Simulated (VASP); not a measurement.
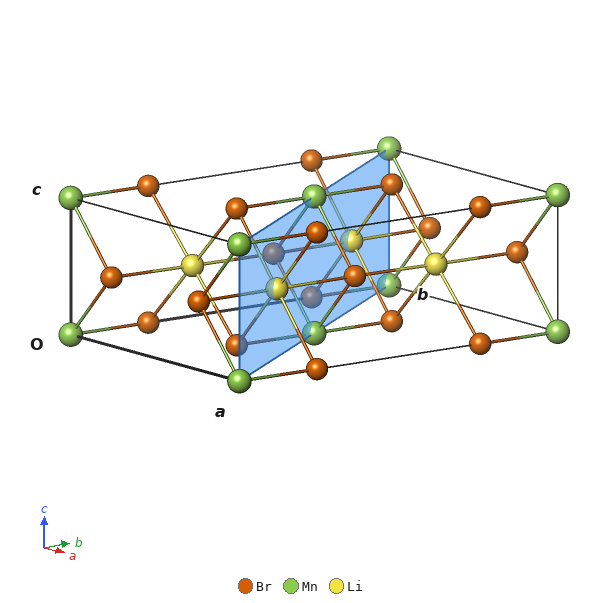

Every member of one family of equally spaced planes, hx + ky + lz = a whole number, that cuts the unit cell is shaded (one member passes through the origin O, touching the cell only at an edge or corner). Crystal: Li2MnBr4, a cell listed in the Materials Project, as set up for an electronic-structure calculation. All values are computed from the atomic coordinates in the standard setting (tolerance 0.002 Å).

a = 7.771 Å, b = 11.007 Å, c = 3.864 Å, α = 90.00°, β = 90.00°, γ = 90.00°.

What are the Miller indices?

(1 1 0); the opposite sign names the same planes. The member next to the origin meets the axes a at 1, b at 1, c never.

What is the spacing?

d = 6.348 Å.

Which atoms of the cell lie in these planes (within 0.03 Å)?

all 2 Mn, 2 of the 4 Li.

The space group is Cmmm (No. 65). How many reflections hkl are equivalent to this one (itself included), and does it occur?

4 reflections are equivalent in the Laue class mmm. The space group allows the reflection.

Cost: the PBE single point behind this (7 atoms in its input) needed 3.2 min (wall time) on one MPI rank of Intel Xeon Platinum 8559C (Emerald Rapids). Launch command: `mpirun -np 1 vasp_std > vasp.out`. The host was shared with other jobs.
